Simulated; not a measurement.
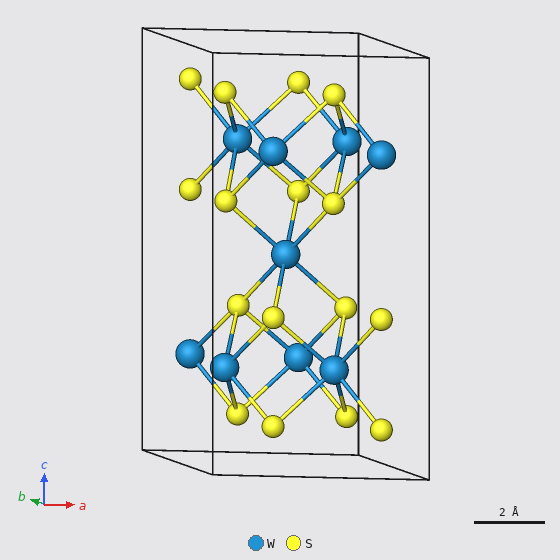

This ball-and-stick model is shown slightly off an axis. The supercell is outlined; an atom on or near a face, edge or corner is repeated at each equivalent position. The host is WS2, in a cell of 24 sites, and the cell carries a charge of +3.

**Where does the cell differ from the host, and how?**

An interstitial tungsten atom. It is bonded to six S in a distorted octahedral arrangement at about 2.4 Å. Some metal-metal contacts may not be counted.

All computed values are from the program, DFT PBE+D3(BJ), scalar-relativistic, plane waves, PAW. Settings: 420 eV cutoff, 3×3×2 k-mesh, Gaussian smearing of 0.01 eV, collinear spins.

**Does a spin moment come with the defect?**

Yes, a net moment of 3.0 μB per cell in this solution.

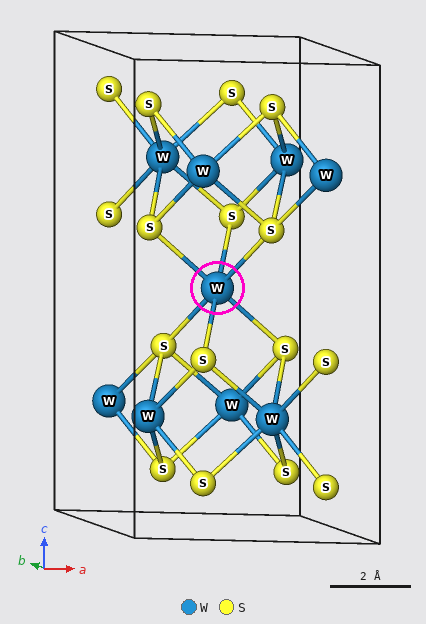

The same cell with a ring at the defect's site.

The atoms were relaxed in the host's cell with DFT PBE+D3(BJ), scalar-relativistic, plane waves, PAW.

Timing: the PBE+D3(BJ) relaxation behind this (25 atoms in its input) took 4.7 min on 4 threads of Arm Neoverse V1, with a peak memory of 2 GiB. The machine was shared with other jobs. The program was a development build.
